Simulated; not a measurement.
SiO2

Input

```
crystal:
  lattice:
    - [4.508138421, -5.1273102223, 0.0]
    - [4.508138421, 5.1273102223, 0.0]
    - [0.0, 0.0, 8.9926986]
  atoms:
    - { symbol: Si, position: [0.30687689, 0.03930053, 0.90952002] }
    - { symbol: Si, position: [0.46069947, 0.19312311, 0.59047998] }
    - { symbol: Si, position: [0.03930053, 0.30687689, 0.09047998] }
    - { symbol: Si, position: [0.19312311, 0.46069947, 0.40952002] }
    - { symbol: Si, position: [0.96069947, 0.69312311, 0.90952002] }
    - { symbol: Si, position: [0.69312311, 0.96069947, 0.09047998] }
    - { symbol: Si, position: [0.80687689, 0.53930053, 0.59047998] }
    - { symbol: Si, position: [0.53930053, 0.80687689, 0.40952002] }
    - { symbol: O, position: [0.80781623, 0.80781623, 0.0] }
    - { symbol: O, position: [0.63209758, 0.86790242, 0.25] }
    - { symbol: O, position: [0.69218377, 0.69218377, 0.5] }
    - { symbol: O, position: [0.33314225, 0.66685775, 0.38700594] }
    - { symbol: O, position: [0.13209758, 0.36790242, 0.25] }
    - { symbol: O, position: [0.86790242, 0.63209758, 0.75] }
    - { symbol: O, position: [0.19218377, 0.19218377, 0.0] }
    - { symbol: O, position: [0.36790242, 0.13209758, 0.75] }
    - { symbol: O, position: [0.0, 0.5, 0.0] }
    - { symbol: O, position: [0.16685775, 0.83314225, 0.88700594] }
    - { symbol: O, position: [0.66685775, 0.33314225, 0.61299406] }
    - { symbol: O, position: [0.83314225, 0.16685775, 0.11299406] }
    - { symbol: O, position: [0.30781623, 0.30781623, 0.5] }
    - { symbol: O, position: [0.5, 0.0, 0.0] }
    - { symbol: O, position: [0.0, 0.5, 0.5] }
    - { symbol: O, position: [0.5, 0.0, 0.5] }
kpoints:
  mp_grid: { grid: [3, 3, 3] }
scf:
  occupations: { method: fermi_dirac, width: 0.02 }
hamiltonian:
  xc: r2scan
  pseudopotentials: { kind: paw, frozen_core: stored }
output:
  forces: true
  stress: true
  populations: true
  efg: { quadrupole_moments_barn: { O: -0.02558 } }
  write_density: true
  write_potential: true
  elf: true
  volumetric_format: npy
```

Run with:

```sh
dft run input.yaml --threads 1 --pin off --max-ram 3072MiB --backend cpu --events-out ev --progress --plain --runs-dir out
```

Below, planes, directions and counts refer to the conventional cell (a = 9.02 Å, b = 10.25 Å, c = 8.99 Å, α = 90.00°, β = 90.00°, γ = 90.00°).

Space group Cmce; a cell that goes back to a database of computed crystals (as listed there, or changed since), not necessarily the ambient phase.

Level of theory: DFT, r2SCAN, plane-wave PAW, default files, scalar-relativistic, frozen cores.

The density is the valence pseudo-density of a PAW calculation; it isn't the true density close to the nuclei.

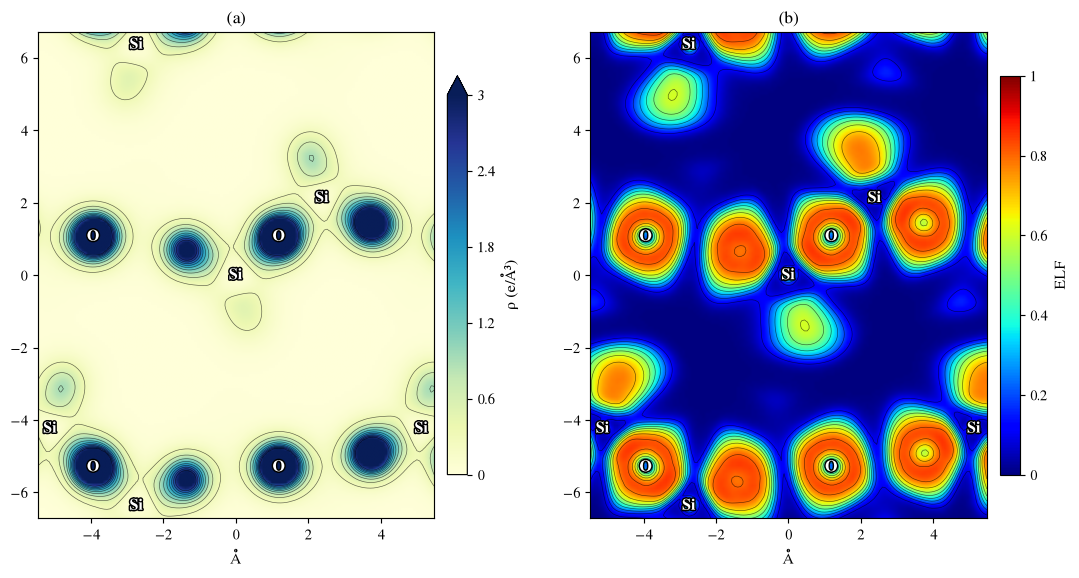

Figure 1. (a) valence charge density (pseudo); (b) electron localisation function on the (101) plane of the conventional cell.

What do the fields say about this system?

Atoms in the plane: Si and O. Atoms just off the plane (O, 0.3 Å away) can leave unmarked features too. Si–O (1.60 Å): ρ is about 1.3 e/Å³ halfway; the ELF peaks at about 0.85 between the atoms: a shared but strongly polarised pair. The density dies away to nearly zero in the voids. The ELF also peaks beside O, away from the bonds: lone-pair regions.

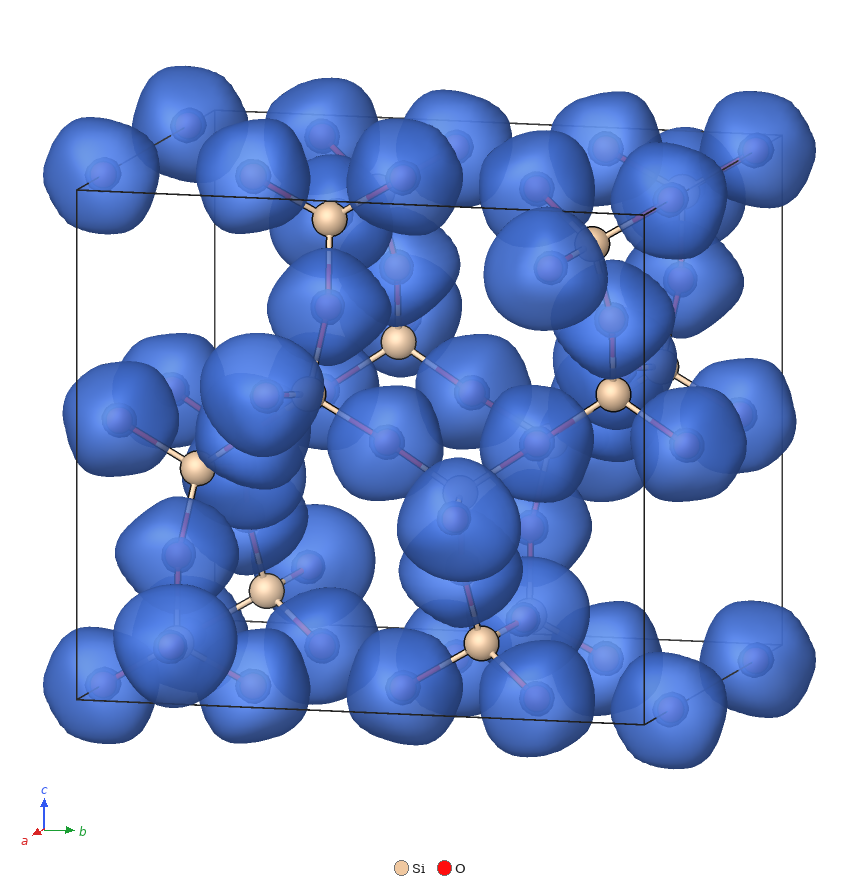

Figure 2. Isosurface of the ELF at 0.6 (blue), seen slightly off an axis. Only the valence region is drawn (cores and ρ < 0.01 e/Å³ removed). Sticks mark near contacts.

Where are the electrons localised?

At this value the surface marks out 32 regions on O in which the atom's valence shell and bonds are merged, counted in one cell of 48 atoms. Regions shared between cells count once.

Metal or insulator at this level of theory?

It is gapped, with a Kohn–Sham gap of 6.1 eV on the k-point mesh, an upper bound to the gap of this method.

The run behind this (24 atoms in its input) took 46 s of wall time on one thread of Intel Xeon Platinum 8488C (Sapphire Rapids), with a peak memory of 1.5 GiB. The host was shared, so the time is rough. The program was a development build.
